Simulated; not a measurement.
The calculation's input:

```
crystal:
  lattice:
    - [0.0, 1.7469644787, 1.7469644787]
    - [1.7469644787, 0.0, 1.7469644787]
    - [1.7469644787, 1.7469644787, 0.0]
  atoms:
    - { symbol: C, position: [0.75, 0.75, 0.75] }
    - { symbol: C, position: [0.5, 0.5, 0.5] }
hamiltonian:
  xc: { name: BHLYP }
  pseudopotentials: { kind: paw }
kpoints:
  mp_grid: { grid: [7, 7, 7] }
scf:
  occupations: { method: fermi_dirac, width: 0.05 }
output:
  forces: true
  stress: true
  eigenvalues: true
  write_density: true
  write_potential: true
  elf: true
  volumetric_format: npy
```

Run with:

```sh
dft run input.yaml --threads 2 --pin off --max-ram 5632MiB --backend cpu --events-out ev --progress --plain --runs-dir out
```

Below, planes, directions and counts refer to the conventional cell (a = 3.49 Å, b = 3.49 Å, c = 3.49 Å, α = 90.00°, β = 90.00°, γ = 90.00°).

Space group Fd-3m; computed pressure about 21 GPa in this cell.

Method: Kohn-Sham DFT of a periodic cell, BHLYP, built-in PAW.

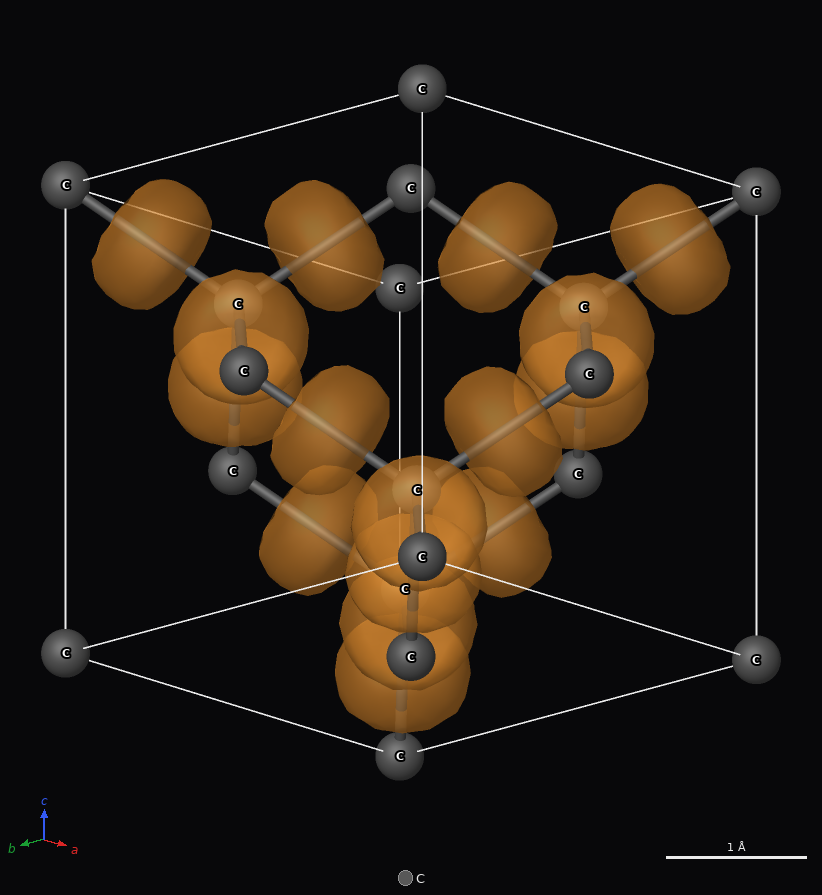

C. Isosurface of the electron localisation function at 0.75 (orange), seen at an oblique angle. Only the valence region is drawn (cores and ρ < 0.01 e/Å³ removed). Sticks mark near contacts.

**Describe the localisation domains.**

At this value the surface marks out 16 regions between bonded C–C atoms (shared pairs), counted in one cell of 8 atoms. Regions shared between cells count once. Along the contacts the grid gives the following. C–C (1.51 Å): the ELF peaks at about 0.95 between the atoms: a covalent bond.

Cost: the BHLYP single point behind this (2 atoms in its input) took 4.3 s (wall time) on 2 threads of Arm Neoverse V1, with a peak memory of 0.43 GiB. The host was shared with other jobs. The program was a development build.
